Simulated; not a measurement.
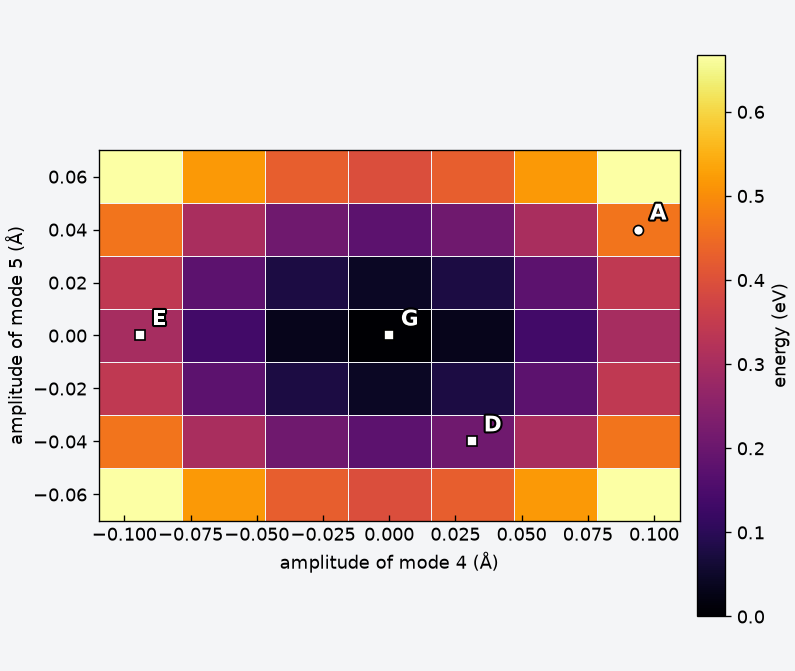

C (P6/mmm, No. 191; 2 atoms in the cell). The energy is mapped over two normal modes frozen in (zone-centre modes of the 2-atom cell of this scan). Coordinates scanned: (1) amplitude of mode 4 (875 cm⁻¹), largest displacement; (2) amplitude of mode 5 (1586 cm⁻¹), largest displacement. Nothing is relaxed (the cell and all other modes fixed). Grid: 7 × 7 points; 16 points were computed and 33 follow by symmetry. Points are written as (first, second). All energies are given in eV per cell relative to the lowest grid point. These are results of an electronic-structure code, DFT PBEsol+D3(BJ), scalar-relativistic, plane waves, PAW, not measurements. Settings: cutoff 520 eV, k-mesh 21×21×12 in the order of the run's cell vectors, gaussian smearing 0.15 eV, no spin polarisation.

Drawn: one coloured cell a grid point, lettered points.

### Is G the lowest point of the computed grid?

Yes. G, at (0.000 Å, 0.00 Å), has the lowest energy of the grid.

### What kind of point is each of D, G: minimum, saddle, maximum or slope?

D: on a slope; G: minimum. (In these two coordinates alone; a stationary point may lie a little off the grid point.)

PAW datasets: the set soft_1.

Time and hardware: the run behind this (2 atoms in its input) took 13 min of wall time on one thread of Arm Neoverse N1. The command was `dft run input.yaml --threads 1 --pin off --max-ram 2048MiB --backend cpu --events-out ev --progress --plain --runs-dir out`. The host was shared with other jobs. The program was a development build.
